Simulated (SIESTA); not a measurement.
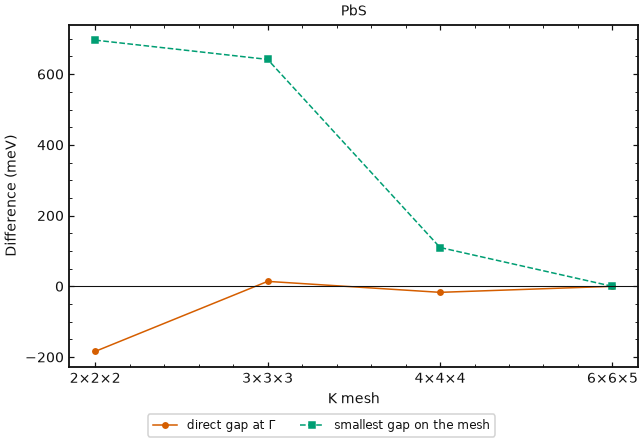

Gaps of PbS, space group P1, 2 atoms in the cell, atoms moved at random, drawn with an rms of 0.05 Å (a = 4.09 Å, b = 4.09 Å, c = 3.79 Å, α = 90.00°, β = 90.00°, γ = 120.00°) as the k mesh is raised, all else fixed. The plot shows differences from the last run. Method: RPBE, PseudoDojo 0.4 standard (PBE files), DZP (energy shift 0.002 Ry) basis, no spin polarisation, no spin-orbit coupling, Fermi-Dirac smearing of 0.05 eV (SIESTA).

Q: Which k mesh is enough for 10 meV?

A: The direct gap at Γ starts −184 meV from the last run and still moves by 17 meV in the last step, from 4×4×4 to 6×6×5. The smallest gap on the mesh also hangs on how near the points fall to the band edges: over the last three meshes it lies between 0.100 and 0.742 eV, so it isn't settled to 10 meV.

| k mesh | direct gap at Γ (eV) | smallest gap on the mesh (eV) |
| --- | --- | --- |
| 2×2×2 | 4.617 | 0.797 |
| 3×3×3 | 4.815 | 0.742 |
| 4×4×4 | 4.784 | 0.210 |
| 6×6×5 | 4.801 | 0.100 |

The potentials were made for another functional. The basis of atomic orbitals isn't converged, which shifts gaps and empty levels. Spin-orbit coupling is left out, which matters for Pb. The cell comes from a database of computed structures, and whether it is the stable form of this composition wasn't checked.

Time and hardware: 4 timed runs behind this (RPBE single point; inputs of 2 atoms) took 55 to 62 s of wall time each, on one thread of Arm Neoverse N1. Launch command of the longest: `siesta PbS.fdf > PbS.out 2>&1`. The hosts were shared with other jobs.
